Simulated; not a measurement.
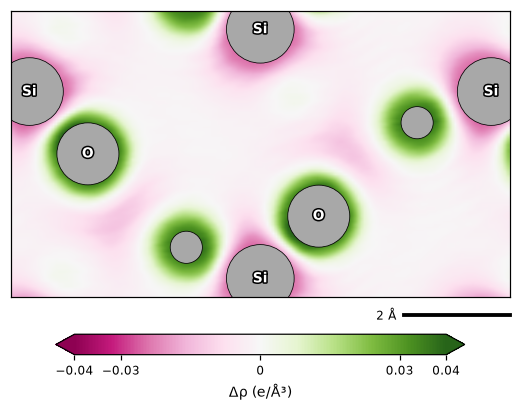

SiO2. Difference of the valence pseudo-densities of two functionals at the same geometry, on the (011̄) plane of the calculation cell: one of LDA and r2SCAN less the other.

Space group Fddd; a cell that goes back to a database of computed crystals (as listed there, or changed since), not necessarily the ambient phase.

Both computed with an electronic-structure code (plane waves, PAW), on the same k-point mesh. Grey discs cover the atomic cores.

```yaml
crystal:
  lattice:
    - [0.00000, 4.71626, 7.36278]
    - [2.35958, 0.00000, 7.36278]
    - [2.35958, 4.71626, 0.00000]
  atoms:
    - { symbol: Si, position: [0.93677, 0.93677, 0.56323] }
    - { symbol: Si, position: [0.68677, 0.68677, 0.31323] }
    - { symbol: Si, position: [0.31323, 0.31323, 0.68677] }
    - { symbol: Si, position: [0.56323, 0.56323, 0.93677] }
    - { symbol: O, position: [0.06344, 0.43656, 0.06344] }
    - { symbol: O, position: [0.43656, 0.06344, 0.43656] }
    - { symbol: O, position: [0.81344, 0.18656, 0.81344] }
    - { symbol: O, position: [0.18656, 0.81344, 0.18656] }
    - { symbol: O, position: [0.12500, 0.62500, 0.62500] }
    - { symbol: O, position: [0.62500, 0.62500, 0.62500] }
    - { symbol: O, position: [0.62500, 0.62500, 0.12500] }
    - { symbol: O, position: [0.62500, 0.12500, 0.62500] }
```

### Which was subtracted from which, and what does the map show?

It is r2SCAN less LDA. Against LDA, r2SCAN gives less density around Si (−0.005 e/Å³ on average at 0.9 Å from the nucleus), more density around O (+0.021 e/Å³ on average at 0.7 Å from the nucleus), less density in the space between the atoms (−0.002 e/Å³ on average) and a change of +0.009 e/Å³ at the midpoint of Si–O.

Wall times with 12 atoms in the input: LDA band structure, 13 s; r2SCAN band structure, 19 s. They ran on 4 threads of Intel Xeon 6975P-C (Granite Rapids). Launch command: `dft run input.yaml --threads 4 --pin off --max-ram 11264MiB --backend cpu --events-out ev --progress --plain --runs-dir out`. This isn't a like-for-like benchmark. The hosts were shared, so the times are rough. The program was a development build.
